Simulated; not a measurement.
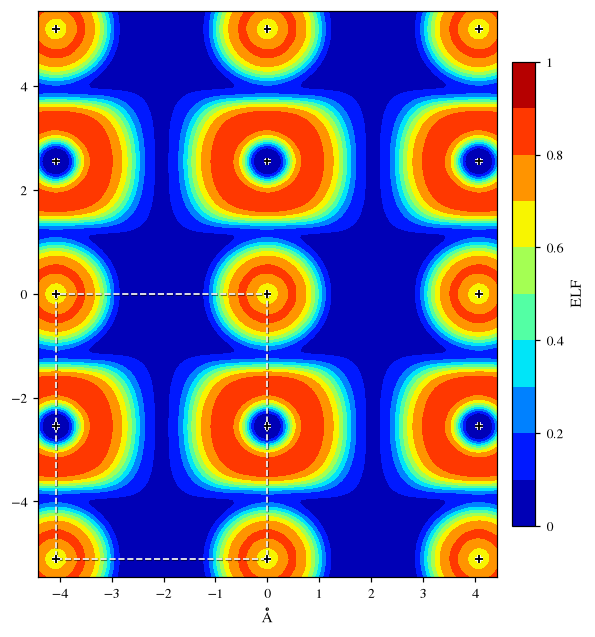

The ELF on a plane through atoms (crosses mark nuclei in the plane).

All numbers below come from an electronic-structure code, DFT PBE, scalar-relativistic, plane waves, PAW.

Candidates:
A. YbS, a = 4.07 Å, b = 4.07 Å, c = 5.10 Å, α = 90.00°, β = 90.00°, γ = 90.00°. Space group I4/mmm; a generated structure, not necessarily the stable one; built by placing these elements on a known structure type; computed pressure about 5 GPa in this cell; computed without spin polarisation; no Hubbard U on the f states and no spin–orbit coupling.
B. W12CO (slab), a = 5.51 Å, b = 5.51 Å, c = 22.51 Å, α = 90.00°, β = 90.00°, γ = 109.47°. Not relaxed (largest force component 1.2 eV/Å).

**Which candidate gave the map?**

Candidate A: YbS on the (100) plane of the conventional cell, which holds Yb and S. Yb–S (2.55 Å): the ELF peaks at about 0.85 in the valence shell of S, 0.8 Å from its nucleus, and is about 0.25 at the midpoint: no shared electron pair shows on this line.

Timing: of two timed runs behind this (PBE single point; inputs of 2 to 14 atoms), the shorter took 13 s of wall time and the longer 27 s, on 2 to 4 threads of Arm Neoverse V1. The hosts were shared, so the times are rough. The program was a development build.
